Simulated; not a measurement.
**GaP: single-point calculation**

System: GaP (F-43m, 2 atoms in the cell).
Method: DFT, PBE, plane waves, PAW, Ueff = -5 eV on Ga p, no spin polarisation.

The structure derives from an entry of the Crystallography Open Database. Some settings of this run were made unusual or wrong on purpose. Figures and captions count atoms from 1; the log counts them from 0 in places.

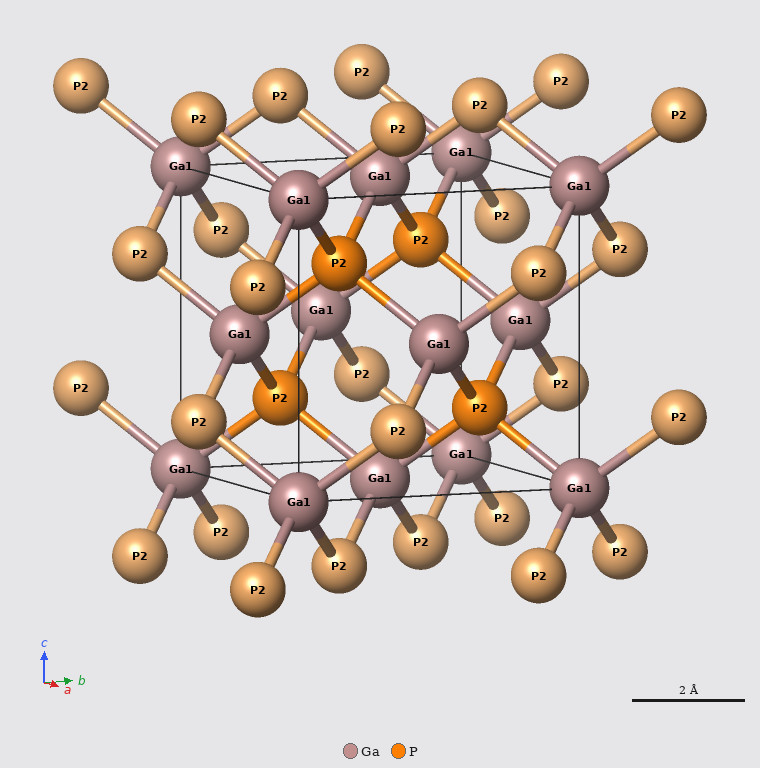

*The input geometry (ball-and-stick view of the cell 4 times as large as that of the calculation, set on its symmetry axes, seen slightly off an axis; neighbours outside the cell are drawn fainter; atoms are numbered from 1 in the order of the input). An atom can appear more than once, as a periodic image.*

## The input
```yaml
crystal:
  lattice:
    - [0.0, 2.7252500963, 2.7252500963]
    - [2.7252500963, 0.0, 2.7252500963]
    - [2.7252500963, 2.7252500963, 0.0]
  atoms:
    - { symbol: Ga, position: [0.0, 0.0, 0.0] }
    - { symbol: P, position: [0.75, 0.75, 0.75] }
basis:
  ecutwfc: 420
  ecutrho_ratio: 4
kpoints:
  mp_grid: { grid: [8, 8, 8] }
hamiltonian:
  xc: pbe
  hubbard: { sites: [{ species: Ga, l: p, u_eff: -5.0 }] }
scf:
  occupations: { method: gaussian, width: 0.05 }
  max_iter: 100
output:
  forces: true
  stress: true
```

Machine: 4 threads of Arm Neoverse V2, 24 GiB of memory available, shared host.

Launched with:
```bash
dft run input.yaml --threads 4 --pin off --max-ram 8192MiB --backend cpu --events-out ev --progress --plain --runs-dir out
```

## The program's output
```
Ga: projections on atomic orbitals take those of the free atom [Ar] 3d10 4s2 4p1, of charge +0.00 (hamiltonian.pseudopotentials.projection_atoms); the dataset's partial waves leave at most 1.1e-6 of an orbital's norm unspanned inside its sphere
P: projections on atomic orbitals take those of the free atom [Ne] 3s2 3p3, of charge +0.00 (hamiltonian.pseudopotentials.projection_atoms); the dataset's partial waves leave at most 1.0e-7 of an orbital's norm unspanned inside its sphere
Engine: dft, aarch64-unknown-linux-gnu
Pseudopotentials: kind: paw
Pseudopotential: Ga, paw, valence charge 13, recommended cutoff 420 eV (normal), Ga.paw
Pseudopotential: P, paw, valence charge 5, recommended cutoff 420 eV (normal), P.paw
Functional definition: PBE
  parameter kappa = 0.804
  parameter beta = 0.06672455060314922
  exchange = pbe_x(kappa = kappa, mu = beta*pi^2/3)
  correlation = pbe_c(beta = beta)
Crystal: 2 atoms, lattice volume = 40.481 Å³
Basis set: ecut = 420 eV, 749 PW (Γ), exchange–correlation on 54×54×54 points (8 copies of the dense FFT grid, shifted against one another)
Bands: 13, of which v1, the nominal top of the filled ones, is band 9 counted from 1 (8 counted from 0)
Symmetry: 24 space group operations
Space group: F-43m (ITA 216), of the structure as read, at distance tolerance 3.4e-5 Å
k-points: 29 of 512 (time reversal used)
Non-local potential: Ga, projectors of the file, l = 0: 2, l = 1: 2, l = 2: 3, l = 3: 1
Non-local potential: P, projectors of the file, l = 0: 2, l = 1: 2, l = 2: 2
PAW form: soft (Blöchl's): semilocal exchange-correlation on the pseudo side does not see the compensation charge
PAW one-centre angular grid: Ga, 590 points (default); XC on 64 Gauss nodes
PAW one-centre angular grid: P, 110 points (default); XC on 64 Gauss nodes
Initial density: superposition of atomic densities (chi_scale 0.1, normalization cell, long waves kept (reshape's long-wave potential 0.00 eV rms))
Initial wavefunctions: pseudopotential atomic-orbital guess
Functional: x = pbe(κ = 0.804, μ = 0.2195149727645171), c = pbe(β = 0.06672455060314922)
iter 1 solved again at ethr=2.17e-3 eV; its pass at ethr=3.10e-3 eV (dr2=3.91e-1 eV) is discarded
SCF iter   1: F=—  HF=-4543.385156 eV  |F-HF|=—  |Δ(HF+E_count)|=         —  Δρ=3.98e-2  dr2=3.92e-1  ethr=2.17e-3  ⟨swp⟩=1.0  Hψ=3088  notcnv=0
preconditioner: auto → none  [insulator: Δε(μ)=1.234 eV  Ē_g=14.888 eV  σ=0.050 eV  W_gap=1.00  n_scr=14 (ndim 8)  ℏωp=24.8 eV  f_vac=0.000  D(μ)=0.00/eV (n_scr^D=0)  ε∞_Penn≈3.8]
SCF iter   2: F=—  HF=-4542.942218 eV  |F-HF|=—  |Δ(HF+E_count)|=   4.43e-1  Δρ=1.97e-2  dr2=1.10e-1  ethr=2.17e-3  ⟨swp⟩=2.0  Hψ=489  notcnv=0
SCF iter   3: F=—  HF=-4542.844693 eV  |F-HF|=—  |Δ(HF+E_count)|=   9.75e-2  Δρ=5.70e-3  dr2=2.16e-2  ethr=6.13e-4  ⟨swp⟩=3.1  Hψ=718  notcnv=0
SCF iter   4: F=—  HF=-4542.836100 eV  |F-HF|=—  |Δ(HF+E_count)|=   8.59e-3  Δρ=8.04e-4  dr2=2.57e-4  ethr=1.20e-4  ⟨swp⟩=2.5  Hψ=754  notcnv=0
SCF iter   5: F=—  HF=-4542.836026 eV  |F-HF|=—  |Δ(HF+E_count)|=   7.43e-5  Δρ=4.72e-4  dr2=5.13e-5  ethr=1.43e-6  ⟨swp⟩=2.3  Hψ=642  notcnv=0
SCF iter   6: F=—  HF=-4542.836049 eV  |F-HF|=—  |Δ(HF+E_count)|=   2.32e-5  Δρ=8.74e-5  dr2=2.12e-6  ethr=2.85e-7  ⟨swp⟩=3.0  Hψ=674  notcnv=0
SCF iter   7: F=-4542.836051 eV  HF=-4542.836051 eV  |F-HF|=4.19e-8  |Δ(HF+E_count)|=   1.91e-6  Δρ=1.00e-5  dr2=2.81e-8  ethr=5.56e-10  ⟨swp⟩=3.9  Hψ=1564  notcnv=0
SCF 1 converged in 7 iterations: F = -4542.836051 eV  dr2 = 2.81e-8
  greatest PAW one-centre occupation: 0.994 electrons in one spin orbital (limit 2), on the Ga atom at site 0 (counted from 0), in its partial waves of l = 2
SCF converged after 7 iterations
Free energy (F): -4542.836051 eV
Harris-Foulkes:  -4542.836051 eV  (|F-HF|=4.19e-8)
Internal energy: -4542.836051 eV  (E = F + TS)
E sigma→0 (E₀):  -4542.836051 eV
Fermi energy:    7.515517 eV
--- Per-component energies (eV) ---
  E_band       = -59.431247
  E_kinetic    = 185.476854
  E_local      = -2199.674132  (includes V_loc(G=0)·N_el)
  E_nonlocal   = 458.092659
  E_hartree    = 1017.919490
  E_xc         = -130.439664
  E_vxc        = -118.650094  (∫ρ·V_xc dr)
  E_hubbard    = -3.348225  (on-site DFT+U / exact-exchange correction)
  E_vhub       = -1.651255  (the Hubbard potential's part of the band-sum identity)
  E_paw        = -2558.218032  (= ΣΔE_a)
  E_vpaw       = -418.861276  (= ΣTr[D̂ρ^β])
  E_aug_tail   = -0.000104  (compensation charges beyond the density's cutoff)
  E_ewald      = -1312.644897
  E_smearing   = -0.000000  (= −TS)
  E_closure    = -0.000000  (closes the sum)
  Σ components = -4542.836051   (vs F -4542.836051, Δ=0.00e0)
--- Forces (eV/Å), atoms counted from 1 ---
  atom   1  Ga    -0.00000000     0.00000000    -0.00000000
  atom   2  P      0.00000000     0.00000000    -0.00000000
  max |Σ_I F_I| component: 7.40e-17 eV/Å
--- Stress (GPa, compression-positive) ---
        0.347197      -0.000000       0.000000
        0.000000       0.347197       0.000000
       -0.000000       0.000000       0.347197
  P = ⅓ Tr σ = 0.3472 GPa (3.472 kbar)
Occupation matrices written to [file]
```

## What the run reported

```json
{"quantity": "outcome", "value": "converged"}
{"quantity": "space group (tolerance 0.01 Å)", "value": "F-43m (216)"}
{"quantity": "electrons treated", "value": "18"}
{"quantity": "free energy", "value": "−4542.8361 eV"}
{"quantity": "Fermi energy", "value": "7.516 eV"}
{"quantity": "pressure", "value": "0.35 GPa"}
{"quantity": "largest force (length of the vector)", "value": "under 0.001 eV/Å"}
{"quantity": "wall time", "value": "0.87 s (CPU time 2.8 s)"}
{"quantity": "peak memory", "value": "0.33 GiB"}
```

## What went wrong

This input holds a deliberate fault: an enormous or negative U (`hamiltonian.hubbard`). Such a U lies far outside the physical range. The run converged all the same; its numbers are those of the faulty input and shouldn't be used.
